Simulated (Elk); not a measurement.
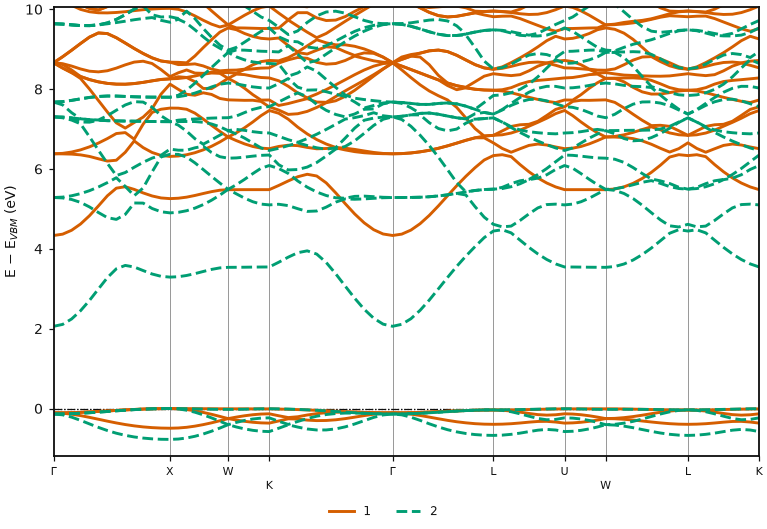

Band structures of antifluorite-type K₂Se, space group Fm-3m, 3 atoms in the primitive cell (cubic a = 7.676 Å), by two methods on the same cell. Each is counted from its own valence-band top.

### Which curve is which? The methods: PBEsol, TB-mBJ.

1 is TB-mBJ; 2 is PBEsol. TB-mBJ gives a gap of 4.33 eV along the path and PBEsol gives a gap of 2.06 eV along the path.

Settings. TB-mBJ: all-electron APW+lo, no spin polarisation, no spin-orbit coupling, 6×6×6 k mesh, Fermi-Dirac smearing of 0.05 eV (Elk 11.2.3 (patched build)). PBEsol: all-electron APW+lo, no spin polarisation, no spin-orbit coupling, 6×6×6 k mesh, Fermi-Dirac smearing of 0.05 eV (Elk).

Bands are joined in order of energy. Spin-orbit coupling is left out, which matters for Se. TB-mBJ: this is a model potential without an energy functional, so only levels have meaning. LDA, GGA and most meta-GGA functionals understate gaps.

Wall times with 3 atoms in the input: PBEsol band structure, 11 s; TB-mBJ band structure, 39 s. They ran on 8 threads of Arm Neoverse V2. Launch command: `OMP_NUM_THREADS=8 elk`. The times give a sense of scale, and aren't a controlled comparison. The hosts were shared with other jobs, which can slow a run.
